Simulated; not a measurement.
System: CsFeCl3.

Input file:

```
crystal:
  lattice:
    - [7.24599997, 0.0, 0.0]
    - [-3.62299998, 6.27522005, 0.0]
    - [0.0, 0.0, 6.04]
  atoms:
    - { symbol: Cs, position: [0.3333333, 0.6666667, 0.75] }
    - { symbol: Cs, position: [0.6666667, 0.3333333, 0.25] }
    - { symbol: Cl, position: [0.15754, 0.31508, 0.25] }
    - { symbol: Cl, position: [0.84246, 0.15754, 0.75] }
    - { symbol: Cl, position: [0.68492, 0.84246, 0.25] }
    - { symbol: Cl, position: [0.84246, 0.68492, 0.75] }
    - { symbol: Cl, position: [0.15754, 0.84246, 0.25] }
    - { symbol: Cl, position: [0.31508, 0.15754, 0.75] }
    - { symbol: Fe, position: [0.0, 0.0, 0.0], spin: 4.0, spin_axis: [0.0, 0.0, 4.0] }
    - { symbol: Fe, position: [0.0, 0.0, 0.5], spin: 4.0, spin_axis: [0.0, 0.0, -4.0] }
hamiltonian:
  xc: lda
  pseudopotentials: { kind: paw }
  hubbard: { sites: [{ species: Fe, l: d, u_eff: 5.3 }] }
basis:
  ecutwfc: 420
kpoints:
  mp_grid: { grid: [2, 2, 2] }
scf:
  occupations: { method: gaussian, width: 0.1 }
  lower_state_search: "off"
  max_iter: 150
output:
  forces: true
  stress: true
  write_density: true
  write_potential: true
  elf: true
  volumetric_format: npy
magnetization:
  noncollinear: true
```

Launched as:

```sh
dft run input.yaml --threads 4 --pin off --max-ram 9216MiB --backend cpu --events-out ev --progress --plain --runs-dir out
```

Space group P6₃/mmc; computed pressure about −2 GPa in this cell; Hubbard U of 5.3 eV on Fe d only; with non-collinear spins.

Theory: DFT, LDA+U, PAW, plane waves, scalar-relativistic.

What will maps of the valence pseudo-density and electron localisation function show?

Answer. Fe–Cl (2.49 Å): ρ at the midpoint is about 0.36 e/Å³; the ELF peaks at about 0.85 in the valence shell of Cl, 0.8 Å from its nucleus, and is about 0.35 at the midpoint.
Cs–Cl (3.74 Å): ρ at the midpoint is about 0.04 e/Å³; the ELF is about 0 at the midpoint (an ionic contact with no shared pair).

Metal or insulator at this level of theory?

Answer. It is gapped, with a Kohn–Sham gap of 3.8 eV at the computed k-points (the band edges may lie off the mesh, which would make the gap smaller).

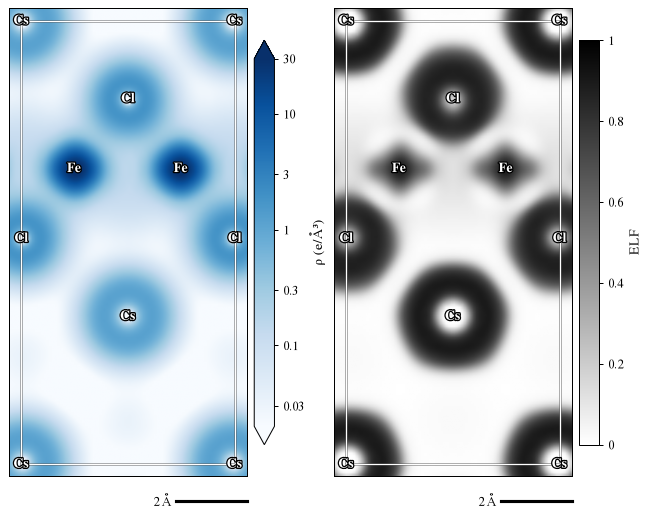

Computed valence pseudo-density and electron localisation function on the (110) plane of the calculation cell, in this order. 

The density is the valence pseudo-density of a PAW calculation; it isn't the true density close to the nuclei.

The run behind this (10 atoms in its input) took 21 s (wall time) on 4 threads of Arm Neoverse V2, with a peak memory of 1.5 GiB. The host was shared, so the time is rough. The program was a development build.
